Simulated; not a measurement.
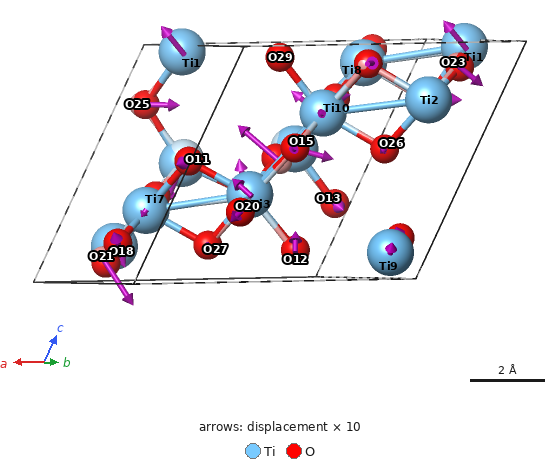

This is a relaxation of a defect cell of composition Ti$_{10}$O$_{19}$. The starting structure is drawn faded, the final one solid; purple arrows show the displacements, magnified 10 times.

A ball-and-stick model of the cell of the calculation (origin shifted), seen from a free direction.

All numbers below come from DFT PBEsol, scalar-relativistic, plane waves, PAW. Set-up: plane-wave cutoff 420 eV; k-point mesh 2 × 2 × 2; occupations gaussian; smearing width 0.02 eV; mesh shifted by (0.5, 0.5, 0.5); collinear spin; atoms relaxed in a fixed cell; force threshold 0.03 eV/Å; at most 40 steps.

> What did the optimiser do to the structure, and how much energy did it gain?

An O atom moves most: 0.16 Å along [3 0 2]. Largest moves by element: O 0.16 Å, Ti 0.15 Å. The cell stays as it was. Among the contacts that change: Ti–Ti 3.022 → 3.253 Å, Ti–Ti 3.061 → 3.252 Å, O–Ti 2.000 → 1.904 Å, Ti–Ti 3.069 → 2.977 Å. Among the angles between lasting bonds that change: Ti–O–Ti 101.9° → 114.7°, Ti–O–Ti 102.8° → 114.7°, Ti–O–Ti 155.8° → 148.5°. Over 6 geometry steps the energy falls by 0.470 eV per cell of the calculation. Largest force component: 1.1 eV/Å at the start, 0.012 eV/Å at the end. The program noted that the starting moments weren't kept.

Limits of the set-up: the k-point mesh may be coarse for a cell with partly filled bands; the periodic images lie only 7.6 Å apart, so the values are limited by the cell's size.

Cost: the PBEsol relaxation behind this (29 atoms in its input) took 1.8 min of wall time on 8 threads of Arm Neoverse V2, with a peak memory of 1.6 GiB. The command was `dft run input.yaml --threads 8 --pin off --max-ram 16384MiB --backend cpu --events-out ev --progress --plain --runs-dir out`. The host was shared, and the program was a development build.
